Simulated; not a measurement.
**Single-point calculation, with input and output: LaGe2Pt2**

LaGe2Pt2 (P2₁/m, 10 atoms in the cell), computed with DFT PBEsol, scalar-relativistic, plane waves, PAW, no spin polarisation.

The structure derives from a Materials Project entry. Figures and captions count atoms from 1; the log counts them from 0 in places.

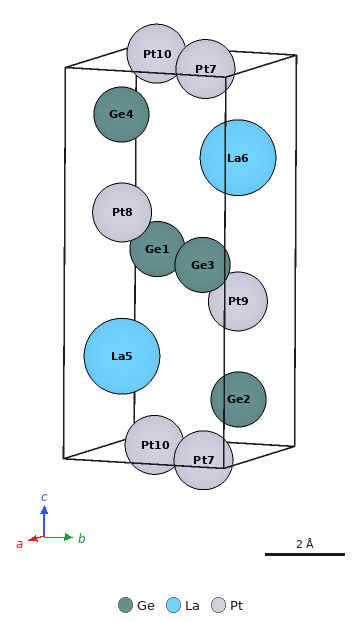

Figure 1. The input geometry (spheres-only view of the cell of the calculation, seen slightly off an axis; atoms are numbered from 1 in the order of the input).

## Input
```yaml
crystal:
  lattice:
    - [4.44840755, 0.0, 0.0]
    - [0.0, 4.43364656, 0.0]
    - [-0.12278438, 0.0, 9.9853217]
  atoms:
    - { symbol: Ge, position: [0.2525872, 0.25, 0.50013447] }
    - { symbol: Ge, position: [0.22828832, 0.75, 0.1268018] }
    - { symbol: Ge, position: [0.7474128, 0.75, 0.49986553] }
    - { symbol: Ge, position: [0.77171168, 0.25, 0.8731982] }
    - { symbol: La, position: [0.74693693, 0.25, 0.25406601] }
    - { symbol: La, position: [0.25306307, 0.75, 0.74593399] }
    - { symbol: Pt, position: [0.7203227, 0.75, 0.99891125] }
    - { symbol: Pt, position: [0.75526185, 0.25, 0.62195136] }
    - { symbol: Pt, position: [0.24473815, 0.75, 0.37804864] }
    - { symbol: Pt, position: [0.2796773, 0.25, 0.00108875] }
basis:
  ecutwfc: 420
kpoints:
  mp_grid: { grid: [4, 4, 2] }
hamiltonian:
  xc: pbesol
scf:
  occupations: { method: gaussian, width: 0.1 }
output:
  forces: true
  stress: true
  eigenvalues: true
```

Launched with:
```bash
dft run input.yaml --threads 8 --pin off --max-ram 14336MiB --backend cpu --events-out ev --progress --plain --runs-dir out
```

## The program's output
```
Engine: dft, aarch64-unknown-linux-gnu
Pseudopotentials: kind: paw
Pseudopotential: Ge, paw, valence charge 14, recommended cutoff 420 eV (normal), Ge.paw
Pseudopotential: La, paw, valence charge 11, recommended cutoff 420 eV (normal), La.paw
Pseudopotential: Pt, paw, valence charge 18, recommended cutoff 420 eV (normal), Pt.paw
Functional definition: PBEsol
  exchange = pbesol_x
  correlation = pbesol_c
Crystal: 10 atoms, lattice volume = 196.937 Å³
Basis set: ecut = 420 eV, 3901 PW (Γ), exchange–correlation on 60×60×144 points (8 copies of the dense FFT grid, shifted against one another)
Bands: 90, of which v1, the nominal top of the filled ones, is band 75 counted from 1 (74 counted from 0)
Symmetry: 4 space group operations
Space group: P21/m (ITA 11), of the structure as read, at distance tolerance 5.8e-5 Å
k-points: 18 of 32
Non-local potential: Ge, projectors of the file, l = 0: 2, l = 1: 2, l = 2: 3, l = 3: 1
Non-local potential: La, projectors of the file, l = 0: 3, l = 1: 2, l = 2: 2, l = 3: 3
Non-local potential: Pt, projectors of the file, l = 0: 3, l = 1: 2, l = 2: 2, l = 3: 1
PAW form: soft (Blöchl's): semilocal exchange-correlation on the pseudo side does not see the compensation charge
PAW frozen core: Ge, regenerated for the run's functional, and the local potential with it (the file was generated under x = pbe(κ = 0.804, μ = 0.2195149727645171), c = pbe(β = 0.06672455060314922))
PAW frozen core: La, regenerated for the run's functional, and the local potential with it (the file was generated under x = pbe(κ = 0.804, μ = 0.2195149727645171), c = pbe(β = 0.06672455060314922))
PAW frozen core: Pt, regenerated for the run's functional, and the local potential with it (the file was generated under x = pbe(κ = 0.804, μ = 0.2195149727645171), c = pbe(β = 0.06672455060314922))
PAW one-centre angular grid: Ge, 590 points (default); XC on 64 Gauss nodes
PAW one-centre angular grid: La, 590 points (default); XC on 64 Gauss nodes
PAW one-centre angular grid: Pt, 590 points (default); XC on 64 Gauss nodes
Initial density: superposition of atomic densities (neutral atoms: chi_scale 0, normalization atom), corrected by the library's trained network
Initial wavefunctions: pseudopotential atomic-orbital guess
Functional: x = pbesol(κ = 0.804, μ = 0.12345679012345678), c = pbesol(β = 0.046)
SCF iter   1: F=—  HF=-78881.632754 eV  |F-HF|=—  |Δ(HF+E_count)|=         —  Δρ=5.87e-3  dr2=1.43e-1  ethr=1.77e-3  ⟨swp⟩=4.9  Hψ=5118  notcnv=0
preconditioner: auto → Kerker (q_TF=auto, 2.607 Å⁻¹)  [metal: Δε(μ)=0.043 eV  Ē_g=14.272 eV  σ=0.100 eV  W_gap=0.24  n_scr=56 (ndim 8)  ℏωp=28.3 eV  f_vac=0.000  D(μ)=5.12/eV (n_scr^D=38)]
SCF iter   2: F=—  HF=-78881.621585 eV  |F-HF|=—  |Δ(HF+E_count)|=   1.12e-2  Δρ=2.44e-3  dr2=1.07e-2  ethr=9.53e-5  ⟨swp⟩=2.4  Hψ=3078  notcnv=0
SCF iter   3: F=—  HF=-78881.621510 eV  |F-HF|=—  |Δ(HF+E_count)|=   7.45e-5  Δρ=1.27e-3  dr2=5.50e-3  ethr=7.11e-6  ⟨swp⟩=1.1  Hψ=1517  notcnv=0
SCF iter   4: F=—  HF=-78881.621206 eV  |F-HF|=—  |Δ(HF+E_count)|=   3.04e-4  Δρ=2.82e-4  dr2=5.90e-4  ethr=3.67e-6  ⟨swp⟩=2.2  Hψ=2238  notcnv=0
SCF iter   5: F=—  HF=-78881.621166 eV  |F-HF|=—  |Δ(HF+E_count)|=   4.04e-5  Δρ=1.34e-4  dr2=8.81e-5  ethr=3.93e-7  ⟨swp⟩=2.2  Hψ=2710  notcnv=0
SCF iter   6: F=—  HF=-78881.621143 eV  |F-HF|=—  |Δ(HF+E_count)|=   2.21e-5  Δρ=4.64e-5  dr2=1.34e-5  ethr=5.88e-8  ⟨swp⟩=2.0  Hψ=2581  notcnv=0
SCF iter   7: F=—  HF=-78881.621141 eV  |F-HF|=—  |Δ(HF+E_count)|=   2.16e-6  Δρ=2.20e-5  dr2=1.34e-6  ethr=8.96e-9  ⟨swp⟩=2.0  Hψ=2553  notcnv=0
SCF iter   8: F=—  HF=-78881.621141 eV  |F-HF|=—  |Δ(HF+E_count)|=   1.38e-7  Δρ=1.10e-5  dr2=4.22e-7  ethr=8.96e-10  ⟨swp⟩=2.0  Hψ=2808  notcnv=0
SCF iter   9: F=-78881.621141 eV  HF=-78881.621141 eV  |F-HF|=2.58e-8  |Δ(HF+E_count)|=   5.24e-8  Δρ=3.25e-6  dr2=3.34e-8  ethr=6.67e-11  ⟨swp⟩=7.9  Hψ=7532  notcnv=0
SCF 1 converged in 9 iterations: F = -78881.621141 eV  dr2 = 3.34e-8
  greatest PAW one-centre occupation: 1.000 electrons in one spin orbital (limit 2), on the Pt atom at site 8 (counted from 0), in its partial waves of l = 0
```

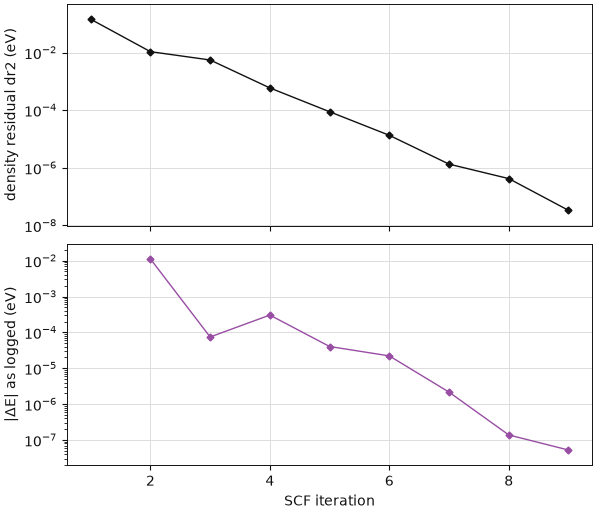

Figure 2. Convergence of the self-consistent field: density residual dr2 and size of the energy change against the SCF iteration. The residual falls at every step.

```
SCF converged after 9 iterations
Free energy (F): -78881.621141 eV
Harris-Foulkes:  -78881.621141 eV  (|F-HF|=2.58e-8)
Internal energy: -78881.593879 eV  (E = F + TS)
E sigma→0 (E₀):  -78881.607510 eV
Entropy (-TS):   -0.027262 eV (-2.726 meV/atom)
Fermi energy:    15.388477 eV
--- Per-component energies (eV) ---
  E_band       = -1302.449996
  E_kinetic    = 3386.975770
  E_local      = -18394.051284  (includes V_loc(G=0)·N_el)
  E_nonlocal   = 2685.531262
  E_hartree    = 7671.719144
  E_xc         = -1622.622177
  E_vxc        = -1769.379490  (∫ρ·V_xc dr)
  E_paw        = -55843.197179  (= ΣΔE_a)
  E_vpaw       = -2554.967278  (= ΣTr[D̂ρ^β])
  E_aug_tail   = 0.001935  (compensation charges beyond the density's cutoff)
  E_ewald      = -16771.110039
  E_core_change = 5.158689  (= ΣΔE_core)
  E_smearing   = -0.027262  (= −TS)
  E_closure    = 0.000000  (closes the sum)
  Σ components = -78881.621141   (vs F -78881.621141, Δ=0.00e0)
--- Forces (eV/Å), atoms counted from 1 ---
  atom   1  Ge    -0.03744453     0.00000000     0.00053414
  atom   2  Ge     0.02783867     0.00000000     0.28076533
  atom   3  Ge     0.03744453    -0.00000000    -0.00053414
  atom   4  Ge    -0.02783867    -0.00000000    -0.28076533
  atom   5  La    -0.00337335     0.00000000     0.09598323
  atom   6  La     0.00337335    -0.00000000    -0.09598323
  atom   7  Pt    -0.02025690     0.00000000     0.01680663
  atom   8  Pt    -0.00088079     0.00000000     0.07478616
  atom   9  Pt     0.00088079    -0.00000000    -0.07478616
  atom  10  Pt     0.02025690     0.00000000    -0.01680663
  max |Σ_I F_I| component: 1.73e-17 eV/Å
--- Stress (GPa, compression-positive) ---
       -3.781793       0.000000       0.051017
        0.000000      -3.712344      -0.000000
        0.051018      -0.000000      -3.991078
  P = ⅓ Tr σ = -3.8284 GPa (-38.284 kbar)
--- Band table (eV; the first three rows and the last of 18) ---
  k-point 0: bands = ["-83.2697", "-83.2696", "-83.1589", "-83.1541", "-37.4796", "-37.4775", "-37.4566", "-37.4559", "-37.4549", "-37.4543", "-37.4221", "-37.4102", "-37.3669", "-37.3342", "-37.3061", "-37.3003", "-17.0937", "-17.0916", "-9.0524", "-9.0500", "-9.0484", "-9.0455", "-9.0423", "-9.0400", "-9.0364", "-9.0360", "-9.0358", "-9.0350", "-9.0328", "-9.0270", "-9.0067", "-8.9817", "-8.9811", "-8.9619", "-8.9614", "-8.9600", "-8.9519", "-8.9232", "-1.0702", "-0.9261", "-0.7405", "-0.7392", "-0.7356", "-0.7348", "4.0526", "5.1144", "6.0073", "7.5250", "9.5298", "9.7739", "10.1091", "10.1184", "10.4160", "10.5500", "10.6078", "10.6215", "10.6340", "11.7003", "11.9004", "11.9155", "11.9682", "12.0157", "12.1352", "12.1441", "12.1865", "13.0536", "13.2642", "13.4698", "14.1140", "14.1247", "14.3293", "14.6049", "14.6285", "15.2582", "15.9146", "16.1355", "16.8454", "16.8642", "17.2954", "17.3378", "17.3611", "17.3771", "17.4523", "17.5295", "17.5421", "17.5431", "17.5446", "17.5659", "17.6172", "17.8305"]
  k-point 1: bands = ["-83.2697", "-83.2696", "-83.1589", "-83.1541", "-37.4796", "-37.4775", "-37.4566", "-37.4559", "-37.4549", "-37.4543", "-37.4221", "-37.4102", "-37.3669", "-37.3342", "-37.3061", "-37.3003", "-17.0927", "-17.0925", "-9.0524", "-9.0498", "-9.0488", "-9.0455", "-9.0415", "-9.0408", "-9.0367", "-9.0358", "-9.0354", "-9.0350", "-9.0328", "-9.0270", "-9.0067", "-8.9817", "-8.9811", "-8.9619", "-8.9614", "-8.9600", "-8.9519", "-8.9232", "-1.0162", "-0.9851", "-0.7437", "-0.7391", "-0.7361", "-0.7312", "4.2955", "4.7309", "6.1485", "7.5273", "9.3687", "10.0152", "10.0351", "10.1565", "10.2220", "10.5643", "10.6204", "10.7142", "10.7647", "11.6185", "11.6741", "11.6963", "12.1340", "12.2621", "12.2842", "12.3225", "12.3390", "12.3702", "13.0520", "14.0296", "14.0834", "14.1859", "14.4310", "14.5157", "15.1159", "15.1771", "15.9028", "15.9606", "16.1524", "17.1841", "17.2232", "17.2323", "17.3035", "17.3386", "17.3533", "17.4168", "17.4226", "17.5465", "17.5978", "17.5981", "17.6163", "17.7283"]
  k-point 2: bands = ["-83.2697", "-83.2696", "-83.1582", "-83.1548", "-37.4792", "-37.4778", "-37.4564", "-37.4560", "-37.4550", "-37.4547", "-37.4177", "-37.4080", "-37.3658", "-37.3416", "-37.3057", "-37.3014", "-17.0884", "-17.0869", "-9.0478", "-9.0451", "-9.0445", "-9.0423", "-9.0391", "-9.0379", "-9.0373", "-9.0373", "-9.0360", "-9.0358", "-9.0319", "-9.0282", "-9.0119", "-8.9808", "-8.9790", "-8.9669", "-8.9669", "-8.9649", "-8.9546", "-8.9286", "-1.0155", "-0.9145", "-0.8747", "-0.8701", "-0.7310", "-0.7299", "4.5730", "5.3745", "6.1435", "7.0037", "9.8822", "9.9469", "10.2236", "10.4665", "10.5221", "10.5432", "10.5732", "10.8571", "11.0630", "11.3339", "11.5338", "11.5595", "11.8418", "12.0709", "12.2233", "12.2620", "12.3068", "12.5238", "12.6125", "13.0572", "13.2021", "13.4162", "14.3190", "14.4831", "14.8063", "15.5046", "16.1235", "16.2471", "16.3162", "17.0323", "17.0708", "17.1693", "17.3192", "17.3631", "17.4079", "17.4944", "17.5303", "17.5600", "17.5773", "17.6054", "17.6693", "17.7389"]
  k-point 17: bands = ["-83.2696", "-83.2696", "-83.1565", "-83.1565", "-37.4784", "-37.4784", "-37.4571", "-37.4571", "-37.4549", "-37.4549", "-37.4247", "-37.4247", "-37.3442", "-37.3442", "-37.3019", "-37.3019", "-17.0747", "-17.0747", "-9.0463", "-9.0463", "-9.0439", "-9.0439", "-9.0402", "-9.0402", "-9.0369", "-9.0369", "-9.0294", "-9.0294", "-9.0235", "-9.0235", "-9.0137", "-9.0137", "-8.9886", "-8.9886", "-8.9651", "-8.9651", "-8.9309", "-8.9309", "-0.9283", "-0.9283", "-0.9235", "-0.9235", "-0.8912", "-0.8912", "6.1499", "6.1499", "6.4358", "6.4358", "9.1816", "9.1816", "9.2367", "9.2367", "11.4640", "11.4640", "11.5819", "11.5819", "11.7399", "11.7399", "11.7659", "11.7659", "11.8929", "11.8929", "12.2690", "12.2690", "12.3212", "12.3212", "12.7130", "12.7130", "12.8390", "12.8390", "13.6633", "13.6633", "13.8667", "13.8667", "14.4009", "14.4009", "14.6758", "14.6758", "17.4254", "17.4254", "17.4696", "17.4696", "17.5355", "17.5355", "17.5863", "17.5863", "17.5949", "17.5949", "17.6112", "17.6112"]
```

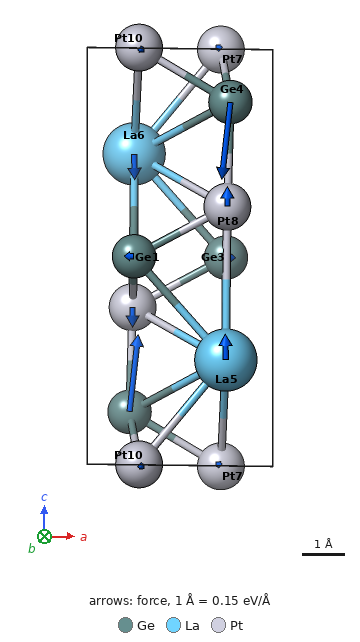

Figure 3. Forces on the atoms as blue arrows (ball-and-stick view of the cell of the calculation, along the b axis; atoms are numbered from 1 in the order of the input). The largest act on Ge2, Ge4 (0.28 eV/Å); La5, La6 (0.10 eV/Å). The geometry is not a stationary point of this energy.

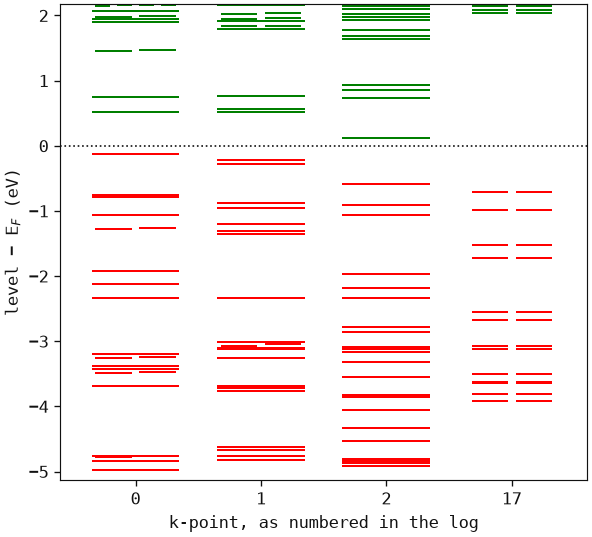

Figure 4. Kohn–Sham levels near the Fermi level (dotted) at the few k-points that the log prints; levels within 0.02 eV of each other stand side by side. The system is metallic on the full mesh.

## Results in brief

```tsv
quantity	value
outcome	converged
space group (tolerance 0.01 Å)	P2₁/m (11)
electrons treated	150
free energy	−78881.6211 eV
Fermi energy	15.388 eV
gap on the k-point mesh	none (metallic)
pressure	−3.83 GPa
largest force (length of the vector)	0.282 eV/Å
hardware	8 threads of Arm Neoverse N1, 98 GiB of memory available, shared host
wall time	5.7 s (CPU time 41 s)
peak memory	1.1 GiB
```

## Remarks

Spin–orbit coupling is left out, which matters for Pt.
